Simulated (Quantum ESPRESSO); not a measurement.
CrCl$_{3}$: band-structure run (part 1 of 4)

CrCl$_{3}$ (8 atoms in the cell), computed with Kohn-Sham DFT of a periodic cell, LDA, GBRV 1.5 LDA, spin-polarised (Quantum ESPRESSO 7.5).

The structure derives from a Materials Project entry.

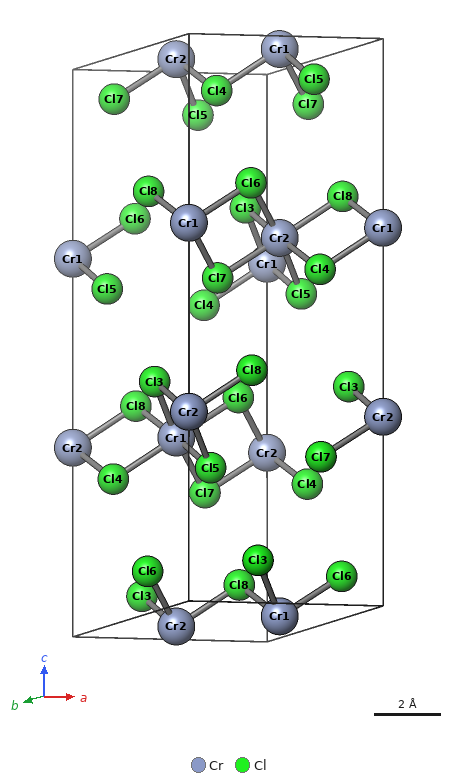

**Figure 1.** The input geometry (ball-and-stick view of the cell 3 times as large as that of the calculation, set on its symmetry axes, seen at an oblique angle; atoms are numbered from 1 in the order of the input).

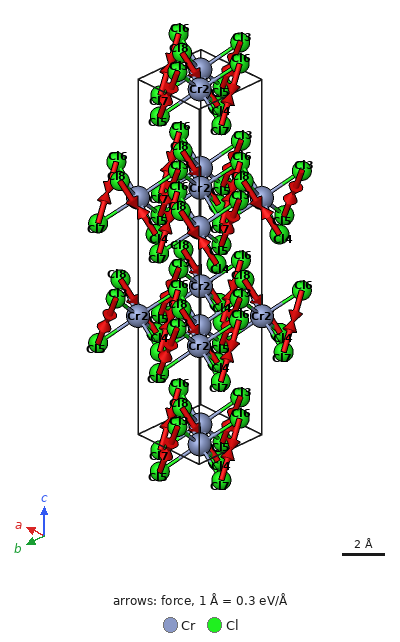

**Figure 2.** Forces on the atoms as red arrows (ball-and-stick view of the cell 3 times as large as that of the calculation, set on its symmetry axes, seen at an oblique angle; bonded neighbours outside the cell are drawn too; atoms are numbered from 1 in the order of the input); the smallest are left out. The largest act on all 6 Cl atoms (0.52 eV/Å). The geometry is not a stationary point of this energy.

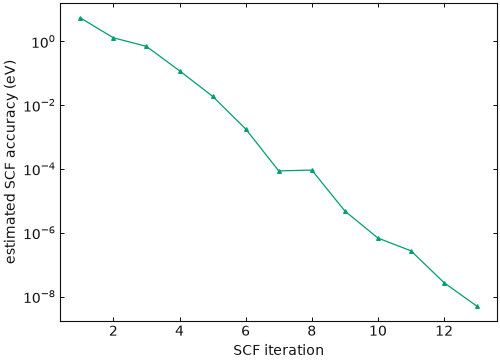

**Figure 3.** Convergence of the self-consistent field: estimated SCF accuracy against the iteration. The field takes 13 iterations in all.

The input that produced these results follows, with the program's output.

The input
```
&CONTROL
  calculation = 'scf'
  prefix = 'pwscf'
  outdir = './tmp'
  pseudo_dir = './pseudo'
  tprnfor = .true.
  tstress = .true.
  disk_io = 'low'
/
&SYSTEM
  ibrav = 0
  celldm(1) = 8
  nat = 8
  ntyp = 2
  ecutwfc = 45
  ecutrho = 360
  nbnd = 49
  occupations = 'smearing'
  smearing = 'fd'
  degauss = 0.00367493
  nspin = 2
  starting_magnetization(1) = 0.2143
  starting_magnetization(2) = 0
/
&ELECTRONS
  conv_thr = 1.6d-09
  electron_maxstep = 120
  mixing_beta = 0.3
/
ATOMIC_SPECIES
Cr    51.9961 cr_lda_v1.5.uspp.F.UPF
Cl    35.4500 cl_lda_v1.4.uspp.F.UPF
CELL_PARAMETERS alat
  0.7081878643461   0.4088724541223   1.4082561263661
 -0.7081878643461   0.4088724541223   1.4082561263661
  0.0000000000000  -0.8177449082446   1.4082561263661
ATOMIC_POSITIONS crystal
Cr     0.3334694100    0.3334694100    0.3334694100
Cr     0.6665305900    0.6665305900    0.6665305900
Cl     0.9256246800    0.2810078000    0.5693459200
Cl     0.4306540800    0.0743753200    0.7189922000
Cl     0.0743753200    0.7189922000    0.4306540800
Cl     0.2810078000    0.5693459200    0.9256246800
Cl     0.7189922000    0.4306540800    0.0743753200
Cl     0.5693459200    0.9256246800    0.2810078000
K_POINTS automatic
6 6 6 0 0 0
```

File bands.in
```
&CONTROL
  calculation = 'bands'
  prefix = 'pwscf'
  outdir = './tmp'
  pseudo_dir = './pseudo'
  disk_io = 'low'
  verbosity = 'high'
/
&SYSTEM
  ibrav = 0
  celldm(1) = 8
  nat = 8
  ntyp = 2
  ecutwfc = 45
  ecutrho = 360
  nbnd = 49
  occupations = 'smearing'
  smearing = 'fd'
  degauss = 0.00367493
  nspin = 2
  starting_magnetization(1) = 0.2143
  starting_magnetization(2) = 0
/
&ELECTRONS
  conv_thr = 1d-08
  electron_maxstep = 120
  mixing_beta = 0.3
  diago_full_acc = .true.
  startingwfc = 'random'
/
ATOMIC_SPECIES
Cr    51.9961 cr_lda_v1.5.uspp.F.UPF
Cl    35.4500 cl_lda_v1.4.uspp.F.UPF
CELL_PARAMETERS alat
  0.7081878643461   0.4088724541223   1.4082561263661
 -0.7081878643461   0.4088724541223   1.4082561263661
  0.0000000000000  -0.8177449082446   1.4082561263661
ATOMIC_POSITIONS crystal
Cr     0.3334694100    0.3334694100    0.3334694100
Cr     0.6665305900    0.6665305900    0.6665305900
Cl     0.9256246800    0.2810078000    0.5693459200
Cl     0.4306540800    0.0743753200    0.7189922000
Cl     0.0743753200    0.7189922000    0.4306540800
Cl     0.2810078000    0.5693459200    0.9256246800
Cl     0.7189922000    0.4306540800    0.0743753200
Cl     0.5693459200    0.9256246800    0.2810078000
K_POINTS crystal
60
 0.0000000000  0.0000000000  0.0000000000 1
 0.0625000000  0.0000000000  0.0000000000 1
 0.1250000000  0.0000000000  0.0000000000 1
 0.1875000000  0.0000000000  0.0000000000 1
 0.2500000000  0.0000000000  0.0000000000 1
 0.3125000000  0.0000000000  0.0000000000 1
 0.3750000000  0.0000000000  0.0000000000 1
 0.4375000000  0.0000000000  0.0000000000 1
 0.5000000000  0.0000000000  0.0000000000 1
 0.5000000000  0.0371441173 -0.0371441173 1
 0.5000000000  0.0742882347 -0.0742882347 1
 0.5000000000  0.1114323520 -0.1114323520 1
 0.5000000000  0.1485764693 -0.1485764693 1
 0.5000000000  0.1857205867 -0.1857205867 1
 0.5000000000  0.2228647040 -0.2228647040 1
 0.7771352960  0.5000000000  0.2228647040 1
 0.7375445394  0.5000000000  0.2624554606 1
 0.6979537829  0.5000000000  0.3020462171 1
 0.6583630263  0.5000000000  0.3416369737 1
 0.6187722697  0.5000000000  0.3812277303 1
 0.5791815131  0.5000000000  0.4208184869 1
 0.5395907566  0.5000000000  0.4604092434 1
 0.5000000000  0.5000000000  0.5000000000 1
 0.4285714286  0.4285714286  0.4285714286 1
 0.3571428571  0.3571428571  0.3571428571 1
 0.2857142857  0.2857142857  0.2857142857 1
 0.2142857143  0.2142857143  0.2142857143 1
 0.1428571429  0.1428571429  0.1428571429 1
 0.0714285714  0.0714285714  0.0714285714 1
 0.0000000000  0.0000000000  0.0000000000 1
 0.0361432352  0.0000000000 -0.0361432352 1
 0.0722864704  0.0000000000 -0.0722864704 1
 0.1084297056  0.0000000000 -0.1084297056 1
 0.1445729408  0.0000000000 -0.1445729408 1
 0.1807161760  0.0000000000 -0.1807161760 1
 0.2168594112  0.0000000000 -0.2168594112 1
 0.2530026464  0.0000000000 -0.2530026464 1
 0.2891458816  0.0000000000 -0.2891458816 1
 0.3252891168  0.0000000000 -0.3252891168 1
 0.3614323520  0.0000000000 -0.3614323520 1
 0.6385676480  0.3614323520  0.0000000000 1
 0.5923784320  0.4076215680  0.0000000000 1
 0.5461892160  0.4538107840  0.0000000000 1
 0.5000000000  0.5000000000  0.0000000000 1
 0.5692838240  0.5692838240  0.1114323520 1
 0.6385676480  0.6385676480  0.2228647040 1
 0.6212466920  0.6212466920  0.2575066160 1
 0.6039257360  0.6039257360  0.2921485280 1
 0.5866047800  0.5866047800  0.3267904400 1
 0.5692838240  0.5692838240  0.3614323520 1
 0.5519628680  0.5519628680  0.3960742640 1
 0.5346419120  0.5346419120  0.4307161760 1
 0.5173209560  0.5173209560  0.4653580880 1
 0.5000000000  0.5000000000  0.5000000000 1
 0.5000000000  0.0000000000  0.0000000000 1
 0.5554270592  0.0722864704  0.0722864704 1
 0.6108541184  0.1445729408  0.1445729408 1
 0.6662811776  0.2168594112  0.2168594112 1
 0.7217082368  0.2891458816  0.2891458816 1
 0.7771352960  0.3614323520  0.3614323520 1
```

Launched with:
```bash
OMP_NUM_THREADS=1 mpirun -n 2 pw.x -nk 2 -in pw.in > pw.out
OMP_NUM_THREADS=1 mpirun -n 2 pw.x -nk 2 -in bands.in > bands.out
```

Output
```
This program is part of the open-source Quantum ESPRESSO suite
     for quantum simulation of materials; please cite
         "P. Giannozzi et al., J. Phys.:Condens. Matter 21 395502 (2009);
         "P. Giannozzi et al., J. Phys.:Condens. Matter 29 465901 (2017);
         "P. Giannozzi et al., J. Chem. Phys. 152 154105 (2020);
          URL
     in publications or presentations arising from this work. More details at

     Message from routine setup:
     using ibrav=0 with symmetry is DISCOURAGED, use correct ibrav instead

     K-points division:     npool     =       2
     Subspace diagonalization in iterative solution of the eigenvalue problem:
     a serial algorithm will be used

     G-vector sticks info
     --------------------
     sticks:   dense  smooth     PW     G-vecs:    dense   smooth      PW
     Sum        3817    1907    559               144531    51049    8001

     Using Slab Decomposition

     bravais-lattice index     =            0
     lattice parameter (alat)  =       8.0000  a.u.
     unit-cell volume          =    1252.6773 (a.u.)^3
     number of atoms/cell      =            8
     number of atomic types    =            2
     number of electrons       =        70.00
     number of Kohn-Sham states=           49
     kinetic-energy cutoff     =      45.0000  Ry
     charge density cutoff     =     360.0000  Ry
     scf convergence threshold =      1.6E-09
     mixing beta               =       0.3000
     number of iterations used =            8  plain     mixing
     Exchange-correlation=  SLA  PZ   NOGX NOGC
                           (   1   1   0   0   0   0   0)

     celldm(1)=   8.000000  celldm(2)=   0.000000  celldm(3)=   0.000000
     celldm(4)=   0.000000  celldm(5)=   0.000000  celldm(6)=   0.000000

     crystal axes: (cart. coord. in units of alat)
               a(1) = (   0.708188   0.408872   1.408256 )
               a(2) = (  -0.708188   0.408872   1.408256 )
               a(3) = (   0.000000  -0.817745   1.408256 )

     reciprocal axes: (cart. coord. in units 2 pi/alat)
               b(1) = (  0.706027  0.407625  0.236699 )
               b(2) = ( -0.706027  0.407625  0.236699 )
               b(3) = (  0.000000 -0.815250  0.236699 )

     PseudoPot. # 1 for Cr read from file:
     cr_lda_v1.5.uspp.F.UPF
     Pseudo is Ultrasoft + core correction, Zval = 14.0
     Generated by new atomic code, or converted to UPF format
     Using radial grid of  857 points,  6 beta functions with:
                l(1) =   0
                l(2) =   0
                l(3) =   1
                l(4) =   1
                l(5) =   2
                l(6) =   2
     Q(r) pseudized with  8 coefficients,  rinner =    0.950   0.950   0.950
                                                       0.950   0.950

     PseudoPot. # 2 for Cl read from file:
     cl_lda_v1.4.uspp.F.UPF
     Pseudo is Ultrasoft + core correction, Zval =  7.0
     Generated by new atomic code, or converted to UPF format
     Using radial grid of  909 points,  6 beta functions with:
                l(1) =   0
                l(2) =   0
                l(3) =   1
                l(4) =   1
                l(5) =   2
                l(6) =   2
     Q(r) pseudized with  8 coefficients,  rinner =    1.300   1.300   1.300
                                                       1.300   1.300

     atomic species   valence    mass     pseudopotential
     Cr               14.00    51.99610     Cr( 1.00)
     Cl                7.00    35.45000     Cl( 1.00)

     Starting magnetic structure
     atomic species   magnetization
     Cr              0.214
     Cl              0.000

      6 Sym. Ops., with inversion, found

   Cartesian axes

     site n.     atom                  positions (alat units)
         1        Cr     tau(   1) = (   0.0000000   0.0000000   1.4088310  )
         2        Cr     tau(   2) = (   0.0000000   0.0000000   2.8159374  )
         3        Cl     tau(   3) = (   0.4565099   0.0277791   2.5010325  )
         4        Cl     tau(   4) = (   0.2523123  -0.3814596   1.7237359  )
         5        Cl     tau(   5) = (  -0.4565099  -0.0277791   1.7237359  )
         6        Cl     tau(   6) = (  -0.2041976  -0.4092387   2.5010325  )
         7        Cl     tau(   7) = (   0.2041976   0.4092387   1.7237359  )
         8        Cl     tau(   8) = (  -0.2523123   0.3814596   2.5010325  )

     number of k points=    40  Fermi-Dirac smearing, width (Ry)=  0.0037
                       cart. coord. in units 2pi/alat
        k(    1) = (   0.0000000   0.0000000   0.0000000), wk =   0.0046296
        k(    2) = (   0.0000000  -0.1358750   0.0394499), wk =   0.0277778
        k(    3) = (   0.0000000  -0.2717501   0.0788998), wk =   0.0277778
        k(    4) = (   0.0000000   0.4076251  -0.1183497), wk =   0.0138889
        k(    5) = (  -0.1176712  -0.0679375   0.0788998), wk =   0.0277778
        k(    6) = (  -0.1176712  -0.2038125   0.1183497), wk =   0.0277778
        k(    7) = (  -0.1176712   0.4755626  -0.0788998), wk =   0.0277778
        k(    8) = (  -0.1176712   0.3396876  -0.0394499), wk =   0.0277778
        k(    9) = (  -0.1176712   0.2038125   0.0000000), wk =   0.0277778
        k(   10) = (  -0.2353424  -0.1358750   0.1577996), wk =   0.0277778
        k(   11) = (  -0.2353424   0.5435001  -0.0394499), wk =   0.0277778
        k(   12) = (  -0.2353424   0.4076251  -0.0000000), wk =   0.0277778
        k(   13) = (   0.3530137   0.2038125  -0.2366994), wk =   0.0138889
        k(   14) = (  -0.0000000  -0.0000000   0.1183497), wk =   0.0092593
        k(   15) = (  -0.0000000  -0.1358750   0.1577996), wk =   0.0277778
        k(   16) = (  -0.0000000   0.5435001  -0.0394499), wk =   0.0277778
        k(   17) = (  -0.0000000   0.4076251  -0.0000000), wk =   0.0277778
        k(   18) = (  -0.0000000   0.2717501   0.0394499), wk =   0.0277778
        k(   19) = (  -0.1176712  -0.0679375   0.1972495), wk =   0.0277778
        k(   20) = (  -0.1176712   0.6114376   0.0000000), wk =   0.0277778
        k(   21) = (  -0.1176712   0.4755626   0.0394499), wk =   0.0277778
        k(   22) = (  -0.1176712   0.3396876   0.0788998), wk =   0.0277778
        k(   23) = (   0.4706849   0.2717501  -0.1972495), wk =   0.0277778
        k(   24) = (   0.4706849   0.1358750  -0.1577996), wk =   0.0277778
        k(   25) = (   0.4706849  -0.0000000  -0.1183497), wk =   0.0277778
        k(   26) = (   0.3530137   0.2038125  -0.1183497), wk =   0.0277778
        k(   27) = (  -0.0000000  -0.0000000   0.2366994), wk =   0.0092593
        k(   28) = (  -0.0000000   0.6793751   0.0394499), wk =   0.0277778
        k(   29) = (  -0.0000000   0.5435001   0.0788998), wk =   0.0277778
        k(   30) = (   0.5883561   0.3396876  -0.1577996), wk =   0.0277778
        k(   31) = (   0.5883561   0.2038125  -0.1183497), wk =   0.0277778
        k(   32) = (   0.0000000   0.0000000  -0.3550491), wk =   0.0046296
        k(   33) = (  -0.1176712   0.2038125  -0.1183497), wk =   0.0277778
        k(   34) = (  -0.1176712  -0.4755626   0.0788998), wk =   0.0277778
        k(   35) = (  -0.1176712  -0.3396876   0.0394499), wk =   0.0277778
        k(   36) = (  -0.2353424  -0.5435001   0.0394499), wk =   0.0277778
        k(   37) = (  -0.1176712  -0.6114376  -0.0000000), wk =   0.0277778
        k(   38) = (  -0.1176712  -0.4755626  -0.0394499), wk =   0.0277778
        k(   39) = (  -0.1176712  -0.3396876  -0.0788998), wk =   0.0277778
        k(   40) = (   0.4706849  -0.1358750   0.1577996), wk =   0.0277778

     Dense  grid:   144531 G-vectors     FFT dimensions: (  80,  80,  80)

     Smooth grid:    51049 G-vectors     FFT dimensions: (  60,  60,  60)

     Check: negative core charge=   -0.000003
     Generating pointlists ...
     new r_m :   0.2291 (alat units)  1.8324 (a.u.) for type    1
     new r_m :   0.2291 (alat units)  1.8324 (a.u.) for type    2

     Initial potential from superposition of free atoms

     starting charge      67.9999, renormalised to      70.0000

     negative rho (up, down):  4.600E-02 4.612E-02
     Starting wfcs are   44 randomized atomic wfcs +    5 random wfcs

     Self-consistent Calculation

     iteration #  1     ecut=    45.00 Ry     beta= 0.30
     Davidson diagonalization with overlap
     ethr =  1.00E-02,  avg # of iterations =  5.7

     Threshold (ethr) on eigenvalues was too large:
     Diagonalizing with lowered threshold

     Davidson diagonalization with overlap
     ethr =  4.91E-04,  avg # of iterations =  2.9

     negative rho (up, down):  4.432E-02 4.612E-02

     total energy              =    -551.26081102 Ry
     estimated scf accuracy    <       0.40628494 Ry

     total magnetization       =     6.00 Bohr mag/cell
     absolute magnetization    =     6.32 Bohr mag/cell

     iteration #  2     ecut=    45.00 Ry     beta= 0.30
     Davidson diagonalization with overlap
     ethr =  5.80E-04,  avg # of iterations =  2.3

     negative rho (up, down):  4.344E-02 4.626E-02

     total energy              =    -551.27753400 Ry
     estimated scf accuracy    <       0.09599559 Ry

     total magnetization       =     6.00 Bohr mag/cell
     absolute magnetization    =     6.45 Bohr mag/cell

     iteration #  3     ecut=    45.00 Ry     beta= 0.30
     Davidson diagonalization with overlap
     ethr =  1.37E-04,  avg # of iterations =  7.2

     negative rho (up, down):  4.310E-02 4.661E-02

     total energy              =    -551.29376595 Ry
     estimated scf accuracy    <       0.05144990 Ry

     total magnetization       =     6.00 Bohr mag/cell
     absolute magnetization    =     6.43 Bohr mag/cell

     iteration #  4     ecut=    45.00 Ry     beta= 0.30
     Davidson diagonalization with overlap
     ethr =  7.35E-05,  avg # of iterations =  1.6

     negative rho (up, down):  4.263E-02 4.872E-02

     total energy              =    -551.30106786 Ry
     estimated scf accuracy    <       0.00891265 Ry

     total magnetization       =     6.00 Bohr mag/cell
     absolute magnetization    =     6.49 Bohr mag/cell

     iteration #  5     ecut=    45.00 Ry     beta= 0.30
     Davidson diagonalization with overlap
     ethr =  1.27E-05,  avg # of iterations =  7.6
```

The LDA band structure behind this (8 atoms in its input) took 19 min (wall time) on 2 MPI ranks of Arm Neoverse V2. The host was shared with other jobs.
